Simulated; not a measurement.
Input file:

```
crystal:
  lattice:
    - [5.4679684314, 0.0, 0.0]
    - [0.0, 5.4679684314, 0.0]
    - [0.4374374745, 0.0, 5.4679684314]
  atoms:
    - { symbol: Si, position: [0.2527174018, 0.2487037916, 0.2527137309] }
    - { symbol: Si, position: [0.0, 0.5036697045, 0.5] }
    - { symbol: Si, position: [0.5, 0.5036614871, 0.0] }
    - { symbol: Si, position: [0.5, 0.0028609563, 0.5] }
    - { symbol: Si, position: [0.7472825982, 0.2487037916, 0.7472862691] }
    - { symbol: Si, position: [0.747810607, 0.7437635894, 0.2521800121] }
    - { symbol: Si, position: [0.252189393, 0.7437635894, 0.7478199879] }
    - { symbol: Ge, position: [0.0, 0.0048730901, 0.0] }
basis:
  ecutwfc: 500
kpoints:
  mp_grid: { grid: [8, 8, 8] }
hamiltonian:
  xc: r2scan
scf:
  occupations: { method: gaussian, width: 0.02 }
output:
  forces: true
  stress: true
  eigenvalues: true
  write_density: true
  write_potential: true
  elf: true
  volumetric_format: npy
relax:
  adjacent_minimum: "off"
  f_tol: 0.008
  max_steps: 40
```

Command:

```sh
dft run input.yaml --threads 2 --pin off --max-ram 5120MiB --backend cpu --events-out ev --progress --plain --runs-dir out
```

Below, planes, directions and counts refer to the standardised cell (a = 7.43 Å, b = 8.05 Å, c = 5.47 Å, α = 90.00°, β = 90.00°, γ = 89.82°).

Space group P2; a cell that goes back to a database of computed crystals (as listed there, or changed since), not necessarily the ambient phase.

The calculation used DFT r2SCAN, scalar-relativistic, plane waves, PAW.

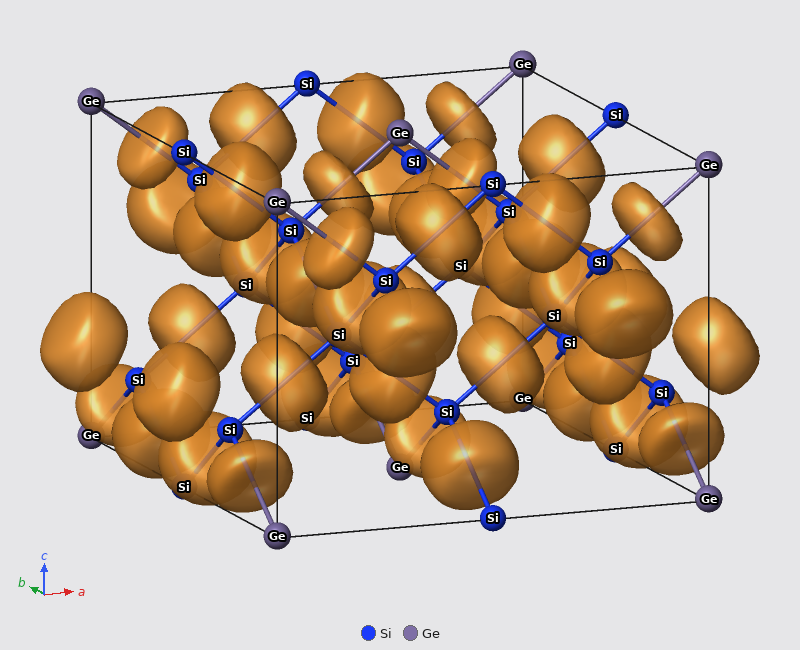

Si₇Ge. Isosurface of the ELF at 0.75 (orange), seen slightly off an axis. Only the valence region is drawn (cores and ρ < 0.01 e/Å³ removed). Sticks mark near contacts.

**Identify the bonds, lone pairs and shells in this picture.**

The ELF exceeds this value in eight regions between bonded Ge–Si atoms (shared pairs) and 24 regions between bonded Si–Si atoms (shared pairs), counted in one cell of 16 atoms. Any copies at cell faces, edges or corners count once. Profiles from the grid: Si–Si (2.33 Å): the ELF peaks at about 0.95 between the atoms, as expected for a covalent bond. Si–Ge (2.37 Å): the ELF peaks at about 0.95 between the atoms: a shared electron pair.

Cost: the r2SCAN relaxation behind this (8 atoms in its input) took 5.3 min of wall time on 2 threads of Arm Neoverse V1, with a peak memory of 1.5 GiB. The host was shared, so the time is rough. The program was a development build.
